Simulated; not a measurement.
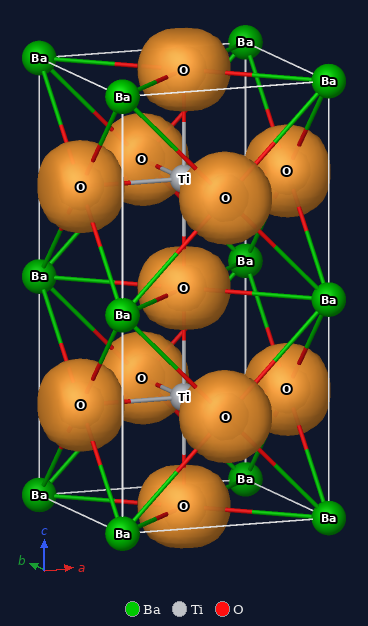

Figure 1: BaTiO3. Isosurface of the electron localisation function at 0.75 (orange), seen slightly off an axis. Core shells are left out. Sticks mark near contacts.

Space group Pm-3m; computed pressure about −3 GPa in this cell; the program warned that no starting moments were given; spin-polarised, but the moments vanished.

Method: DFT, PAW plane waves, r2SCAN.

In a PAW calculation such maps are meaningful between the atoms, not at the nuclei.

```cif
data_structure
_symmetry_space_group_name_H-M 'P 1'
_symmetry_Int_Tables_number 1
_cell_length_a 4.0148
_cell_length_b 4.0148
_cell_length_c 8.0295
_cell_angle_alpha 90.000
_cell_angle_beta 90.000
_cell_angle_gamma 90.000
_cell_volume 129.42
loop_
_atom_site_label
_atom_site_type_symbol
_atom_site_fract_x
_atom_site_fract_y
_atom_site_fract_z
_atom_site_occupancy
Ba1 Ba 0.00000 0.00000 0.00000 1
Ba2 Ba 0.00000 0.00000 0.50000 1
Ti1 Ti 0.50000 0.50000 0.25000 1
Ti2 Ti 0.50000 0.50000 0.75000 1
O1 O 0.50000 0.50000 0.00000 1
O2 O 0.50000 0.50000 0.50000 1
O3 O 0.00000 0.50000 0.25000 1
O4 O 0.00000 0.50000 0.75000 1
O5 O 0.50000 0.00000 0.25000 1
O6 O 0.50000 0.00000 0.75000 1
```

### Where are the electrons localised?

The ELF exceeds this value in six regions wrapped around O (the valence shell of each), counted in one cell of 10 atoms. Any copies at cell faces, edges or corners count once.

Values along some short contacts:
Ti–O (2.01 Å): the ELF peaks at about 0.80 in the valence shell of O, 0.6 Å from its nucleus, and is about 0.20 at the midpoint; no shared electron pair shows on this line. Ba–O (2.84 Å): the ELF is about 0.10 at the midpoint (a largely ionic contact).

Cost: the run behind this (10 atoms in its input) took 75 s (wall time) on 2 threads (processor not recorded). The program was a development build.
